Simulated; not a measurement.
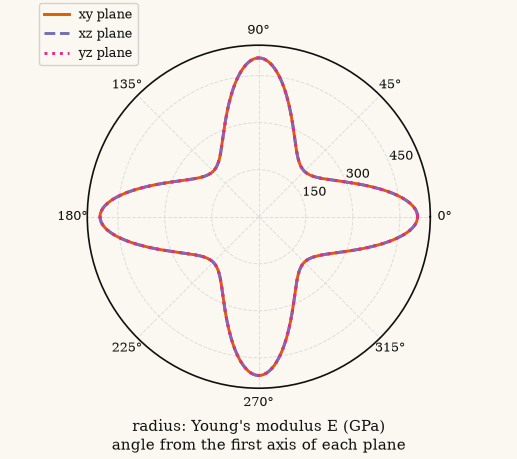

Computed with an electronic-structure code: plane-wave DFT, no spin polarisation; elastic constants in Voigt order on the axes of the given cell. Level: PBE.

k mesh 7×7×7; occupations fixed; potentials built-in PAW; wave cutoff 420 eV; density cutoff 1680 eV; program settings xc grid level 2, xc grid task forces.

The given structure:
```
CELL_PARAMETERS angstrom
0.00000 2.55750 2.55750
2.55750 0.00000 2.55750
2.55750 2.55750 0.00000
ATOMIC_POSITIONS crystal
Hf 0.00000 0.00000 0.00000
O 0.75000 0.75000 0.75000
O 0.25000 0.25000 0.25000
```

**Figure.** Young's modulus as a function of direction in the xy, xz and yz planes for HfO₂, space group Fm-3m (No. 225).

Over all directions E runs from 171 to 507 GPa, a ratio of 3.0, a strong anisotropy. E is 507 GPa along x, y and z alike, and 171 GPa along the body diagonal x + y + z. The Hill averages are K = 235 GPa and G = 107 GPa; K/G = 2.20.

Run time: the PBE elastic-constant run behind this (3 atoms in its input) took 14 s of wall time on 2 threads of AMD EPYC 7R43 (Zen 3), with a peak memory of 0.39 GiB. The host was shared, so the time is rough. The program was a development build.
